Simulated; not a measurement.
**Ge: 6 runs along one coordinate**

System: Ge (C2, 8 atoms in the cell).
Method: DFT PBE, scalar-relativistic, plane waves, PAW, no spin polarisation.

The 6 runs differ only in the geometry, by a shift of atoms along one path in a fixed cell. The shift s is measured from run 4: Ge2 moves along the Cartesian direction (1.00, 0.00, 0.00), and Ge1, Ge3, Ge4, Ge5, Ge6, Ge7 and Ge8 with it in fixed proportion. The structure derives from a Materials Project entry.

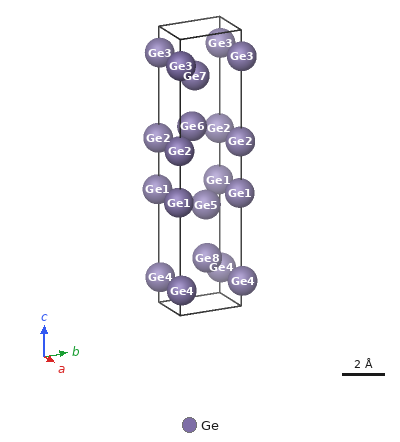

Figure 1. The structure of run 4 (spheres-only view of the cell of the calculation, seen slightly off an axis; atoms are numbered from 1 in the order of the input).

**Input of run 4**
```yaml
crystal:
  lattice:
    - [4.0658733778, 0.0, 0.0]
    - [-2.0329366889, 3.5211496337, 0.0]
    - [0.0, 0.0, 13.336334622]
  atoms:
    - { symbol: Ge, position: [-0.0530882049, -0.0048451676, 0.4067747484] }
    - { symbol: Ge, position: [-0.0482430373, 0.0048451676, 0.5932252516] }
    - { symbol: Ge, position: [0.0482430373, -0.0048451676, 0.9067747484] }
    - { symbol: Ge, position: [0.0530882049, 0.0048451676, 0.0932252516] }
    - { symbol: Ge, position: [0.2887336941, 0.6715514349, 0.3442031026] }
    - { symbol: Ge, position: [0.6171822592, 0.3284485651, 0.6557968974] }
    - { symbol: Ge, position: [0.7161510741, 0.3382181016, 0.8442031026] }
    - { symbol: Ge, position: [0.3779329725, 0.6617818984, 0.1557968974] }
basis:
  ecutwfc: 420
kpoints:
  mp_grid: { grid: [12, 12, 4] }
hamiltonian:
  xc: pbe
scf:
  occupations: { method: gaussian, width: 0.15 }
output:
  forces: true
  stress: true
  eigenvalues: true
```

Command:
```bash
dft run input.yaml --threads 4 --pin off --max-ram 8192MiB --backend cpu --events-out ev --progress --plain --runs-dir out
```

Run 2 differs from it as follows:
```diff
-    - { symbol: Ge, position: [-0.0530882049, -0.0048451676, 0.4067747484] }
-    - { symbol: Ge, position: [-0.0482430373, 0.0048451676, 0.5932252516] }
-    - { symbol: Ge, position: [0.0482430373, -0.0048451676, 0.9067747484] }
-    - { symbol: Ge, position: [0.0530882049, 0.0048451676, 0.0932252516] }
-    - { symbol: Ge, position: [0.2887336941, 0.6715514349, 0.3442031026] }
-    - { symbol: Ge, position: [0.6171822592, 0.3284485651, 0.6557968974] }
-    - { symbol: Ge, position: [0.7161510741, 0.3382181016, 0.8442031026] }
-    - { symbol: Ge, position: [0.3779329725, 0.6617818984, 0.1557968974] }
+    - { symbol: Ge, position: [-0.103753826, -0.0048451676, 0.4067747484] }
+    - { symbol: Ge, position: [-0.0989086584, 0.0048451676, 0.5932252516] }
+    - { symbol: Ge, position: [0.0989086584, -0.0048451676, 0.9067747484] }
+    - { symbol: Ge, position: [0.103753826, 0.0048451676, 0.0932252516] }
+    - { symbol: Ge, position: [0.2416916708, 0.6715514349, 0.3442031026] }
+    - { symbol: Ge, position: [0.5701402358, 0.3284485651, 0.6557968974] }
+    - { symbol: Ge, position: [0.7631930975, 0.3382181016, 0.8442031026] }
+    - { symbol: Ge, position: [0.4249749959, 0.6617818984, 0.1557968974] }
```

**Results, with one run withheld**

| run | shift s of Ge2 (Å) | free energy per atom, from the lowest run given (meV) | pressure (GPa) | force along the path (eV/Å) |
| --- | --- | --- | --- | --- |
| 1 | −0.3090 | 80.36 | −0.15 | 2.517 |
| 2 | −0.2060 | ? | ? | ? |
| 3 | −0.1030 | 28.14 | −0.12 | 1.501 |
| 4 | 0.0000 | 12.26 | −0.05 | 0.970 |
| 5 | 0.1030 | 3.02 | 0.01 | 0.471 |
| 6 | 0.2060 | 0.00 | 0.03 | 0.000 |

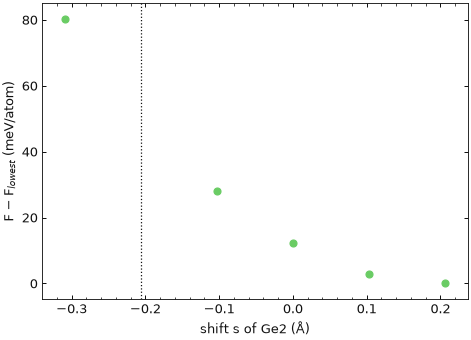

Figure 2. Free energy per atom of the runs given; the dotted line marks run 2.

What should run 2 give?

A cubic polynomial in the coordinate, fitted to the 5 runs given, misses them by at most 0.03 meV per atom. With x = s + 0.0206, it reads F = 14.927 − 134.34 x + 310.47 x² − 36.174 x³ (meV per atom). At run 2 it gives 50.74 meV per atom, and the run itself gives 50.94. The slope of the fit gives a force −dF/ds of 2.026 eV/Å along the path (summed over the atoms that move), and the printed forces give 2.037 eV/Å. The fit has its minimum at s = 0.2046 Å.

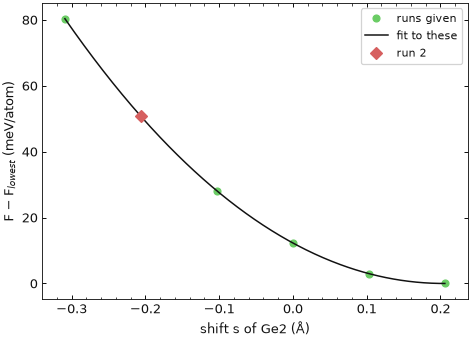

Figure 3. The fit and the withheld run.

**Output, shortened to warnings, some set-up lines, iterations and results (run 2)**
```
Basis set: ecut = 420 eV, 3693 PW (Γ), exchange–correlation on 60×60×180 points (8 copies of the dense FFT grid, shifted against one another)
Symmetry: 2 space group operations
k-points: 164 of 576 (time reversal used)
Initial density: superposition of atomic densities (neutral atoms: chi_scale 0, normalization atom), corrected by the library's trained network
[...]
SCF iter   1: F=—  HF=-34359.376844 eV  |F-HF|=—  |Δ(HF+E_count)|=         —  Δρ=1.52e-3  dr2=6.12e-3  ethr=1.77e-3  ⟨swp⟩=5.5  Hψ=39045  notcnv=0
SCF iter   2: F=—  HF=-34359.376225 eV  |F-HF|=—  |Δ(HF+E_count)|=   6.18e-4  Δρ=1.44e-3  dr2=3.54e-3  ethr=5.46e-6  ⟨swp⟩=2.0  Hψ=22150  notcnv=0
SCF iter   3: F=—  HF=-34359.373554 eV  |F-HF|=—  |Δ(HF+E_count)|=   2.67e-3  Δρ=1.91e-4  dr2=1.79e-4  ethr=3.16e-6  ⟨swp⟩=2.0  Hψ=19506  notcnv=0
SCF iter   4: F=—  HF=-34359.373578 eV  |F-HF|=—  |Δ(HF+E_count)|=   2.46e-5  Δρ=1.22e-4  dr2=1.49e-4  ethr=1.59e-7  ⟨swp⟩=2.0  Hψ=19072  notcnv=0
SCF iter   5: F=—  HF=-34359.373550 eV  |F-HF|=—  |Δ(HF+E_count)|=   2.81e-5  Δρ=3.63e-5  dr2=2.42e-6  ethr=1.33e-7  ⟨swp⟩=2.0  Hψ=12016  notcnv=0
SCF iter   6: F=—  HF=-34359.373601 eV  |F-HF|=—  |Δ(HF+E_count)|=   5.11e-5  Δρ=1.15e-5  dr2=8.49e-7  ethr=2.16e-9  ⟨swp⟩=2.0  Hψ=19522  notcnv=0
SCF iter   7: F=-34359.373601 eV  HF=-34359.373601 eV  |F-HF|=7.96e-8  |Δ(HF+E_count)|=   3.81e-8  Δρ=4.77e-6  dr2=8.11e-8  ethr=8.93e-11  ⟨swp⟩=6.8  Hψ=50619  notcnv=0
SCF 1 converged in 7 iterations: F = -34359.373601 eV  dr2 = 8.11e-8
SCF converged after 7 iterations
Free energy (F): -34359.373601 eV
Harris-Foulkes:  -34359.373601 eV  (|F-HF|=7.96e-8)
Internal energy: -34359.369570 eV  (E = F + TS)
E sigma→0 (E₀):  -34359.371586 eV
Entropy (-TS):   -0.004031 eV (-0.504 meV/atom)
Fermi energy:    7.939951 eV
--- Per-component energies (eV) ---
  E_band       = -1260.744089
  E_kinetic    = 885.904899
  E_local      = -20009.477942  (includes V_loc(G=0)·N_el)
  E_nonlocal   = 3343.941038
  E_hartree    = 8764.573425
  E_xc         = -601.953387
  E_vxc        = -513.252348  (∫ρ·V_xc dr)
  E_paw        = -16155.428043  (= ΣΔE_a)
  E_vpaw       = -2496.991741  (= ΣTr[D̂ρ^β])
  E_aug_tail   = 0.002501  (compensation charges beyond the density's cutoff)
  E_ewald      = -10586.932061
  E_smearing   = -0.004031  (= −TS)
  E_closure    = -0.000000  (closes the sum)
  Σ components = -34359.373601   (vs F -34359.373601, Δ=0.00e0)
--- Forces (eV/Å), atoms counted from 1 ---
  atom   1  Ge     0.27804325     0.38054911    -0.01881964
  atom   2  Ge     0.27804325    -0.38054911     0.01881964
  atom   3  Ge    -0.25467736     0.30219684    -0.01677596
  atom   4  Ge    -0.25467736    -0.30219684     0.01677596
  atom   5  Ge     0.24999042    -0.39943544    -0.38840396
  atom   6  Ge     0.24999042     0.39943544     0.38840396
  atom   7  Ge    -0.27335835    -0.29846042    -0.39267028
  atom   8  Ge    -0.27335835     0.29846042     0.39267028
  max |Σ_I F_I| component: 4.09e-6 eV/Å
--- Stress (GPa, compression-positive) ---
       -0.353150       0.000000       0.000000
        0.000000       0.589376       0.574422
        0.000000       0.574422      -0.711838
  P = ⅓ Tr σ = -0.1585 GPa (-1.585 kbar)
```

Cost: 6 timed runs behind this (PBE single point; inputs of 8 atoms) needed 18 to 29 s of wall time each (median 28 s), on 4 threads of Intel Xeon Platinum 8488C (Sapphire Rapids). The hosts were shared, and the program was a development build.
